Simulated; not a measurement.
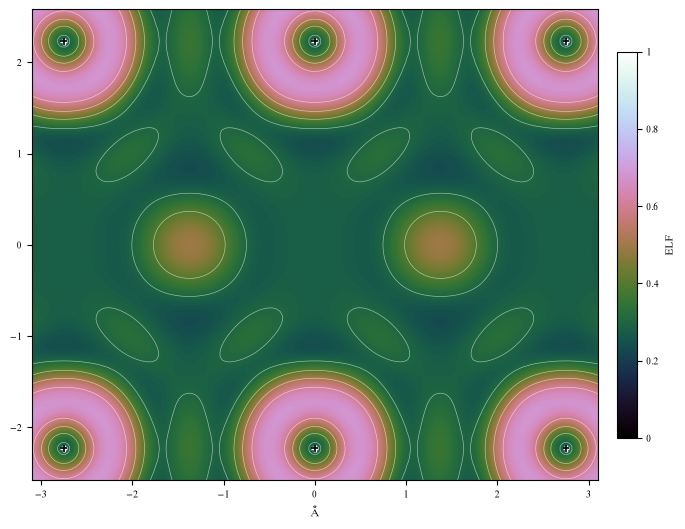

The ELF on a plane through atoms (crosses mark nuclei in the plane).

All numbers below come from DFT PBEsol, scalar-relativistic, plane waves, PAW.

Candidates:
A. InGaAs2, a = 4.14 Å, b = 4.14 Å, c = 5.90 Å, α = 90.00°, β = 90.00°, γ = 90.00°. Space group P-4m2; a cell that goes back to a database of computed crystals (as listed there, or changed since), not necessarily the ambient phase.
B. Ir, a = 2.75 Å, b = 2.75 Å, c = 4.46 Å, α = 90.00°, β = 90.00°, γ = 120.00°. Space group P6₃/mmc; a cell that goes back to a database of computed crystals (as listed there, or changed since), not necessarily the ambient phase; computed pressure about −12 GPa in this cell; computed without spin polarisation.

Which system is this?

Candidate B: Ir on the (010) plane of the conventional cell, which holds Ir. Ir–Ir (2.75 Å): the ELF is about 0.35 at the midpoint.

Timing: of two timed runs behind this (inputs of 2 to 4 atoms), the shorter needed 6.3 s of wall time and the longer 3.7 min, on one thread of AMD EPYC 7R13 (Zen 3) or Arm Neoverse V1. The hosts were shared, and the program was a development build.
